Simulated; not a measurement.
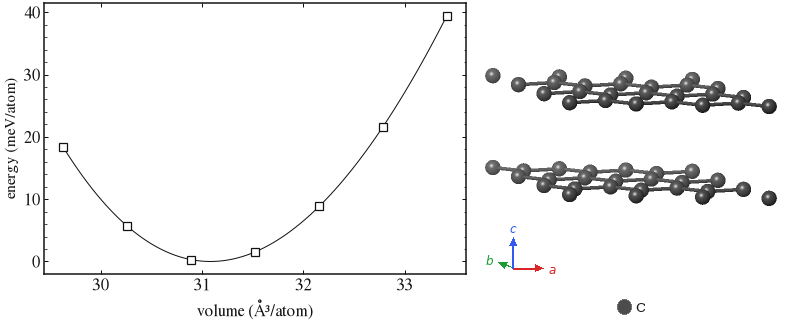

The plot gives the computed energy against volume for C, space group P-3m1 (No. 164). The slab (repeated in the plane, vacuum cut away) is drawn beside the plot.

Starting cell:
```
C
1.0
     2.45623    0.00000    0.00000
    -1.22811    2.12716    0.00000
     0.00000    0.00000   24.13396
C
4
Direct
  0.66667 0.33333 0.57048
  0.33333 0.66667 0.42952
  0.00000 0.00000 0.42953
  0.00000 0.00000 0.57047
```

How it was computed, with an electronic-structure code: all-electron LAPW DFT, no spin polarisation; energies at scaled volumes of the given cell, shape and fractions fixed, counted from the fit's minimum, third-order Birch-Murnaghan fit. Level: LDA.

```
         setting                                   value
          k mesh                                 12×12×2
     occupations                             Fermi–Dirac
  smearing width                                 0.05 eV
      potentials  all electron LAPW, scalar relativistic
program settings               basis error eV/atom 0.002
```

This calculation gives: equilibrium volume 31.08 Å³/atom and bulk modulus 80.7 GPa.

Now the level changes from LDA to PBEsol. Predict the effect.

The equilibrium volume rises from 31.08 to 31.64 Å³/atom (+1.8 %) and the bulk modulus falls from 80.7 to 78.0 GPa (−3.3 %).

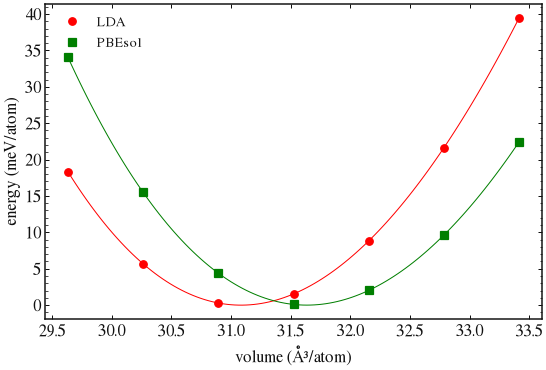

The two results together.

For both, limits of the calculation: the atomic fractions, and in a volume scan the shape, are frozen while scaling, which makes layered, chain and framework solids too stiff.

V0 and the bulk modulus come from third-order Birch–Murnaghan fits.

Wall-clock times with 4 atoms in the input: LDA equation of state, 2.3 min; PBEsol equation of state, 2.4 min. They ran on 2 threads of Intel Xeon Platinum 8375C (Ice Lake). Each time covers all that its run computed. The hosts were shared, and the program was a development build.
